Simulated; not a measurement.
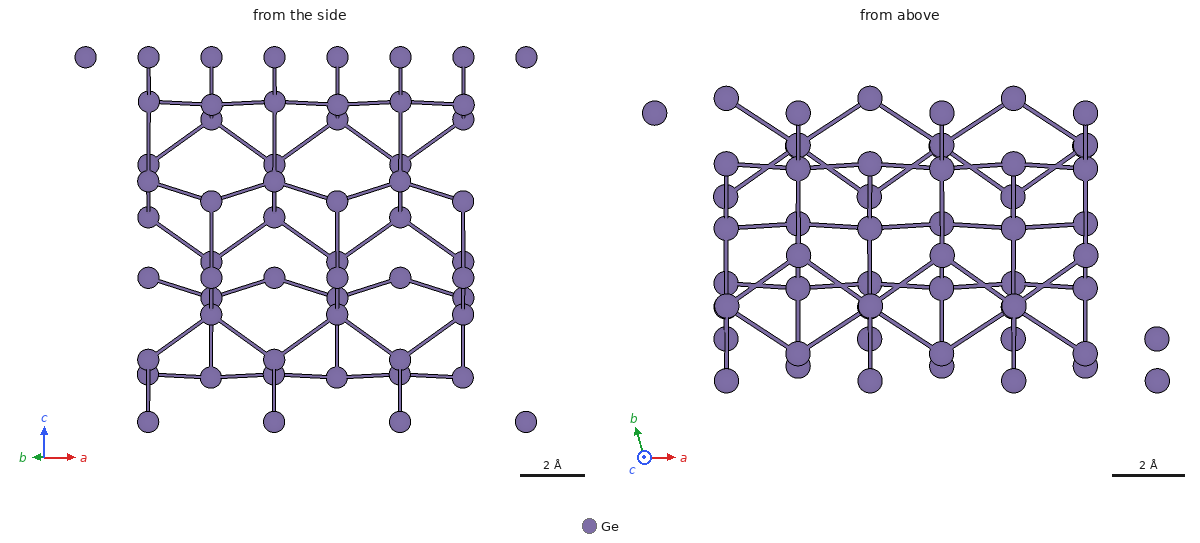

A ball-and-stick picture of a periodic slab, seen from the side and from above. The surface normal points up in side views; the vacuum is left out. 3×1 cells are drawn in the plane, with atoms at the edges repeated.

The cell holds 16 Ge. The slab was cut from bulk Ge (P6_3/mmc).

### Estimate the thickness.

About 12 Å from the lowest to the highest atom.

### On which plane does the slab lie?

(1 0 1).

Electronic-structure method: unnamed code, DFT PBEsol, scalar-relativistic, plane waves, PAW. Parameters: 420 eV cutoff, k-grid 9×5×1, Gaussian smearing of 0.1 eV, no spin polarisation.

### What work functions does the calculation give?

4.55 eV on both faces.

The structure was taken from a structure listed in the Materials Project, from which, or from its relaxed cell, a slab was cut. The atoms were relaxed in a fixed cell with the program, DFT PBEsol, scalar-relativistic, plane waves, PAW.

The PBEsol relaxation behind this (16 atoms in its input) took 18 min of wall time on 2 threads of Intel Xeon Platinum 8259CL (Skylake/Cascade Lake), with a peak memory of 2.5 GiB. The host was shared, and the program was a development build.
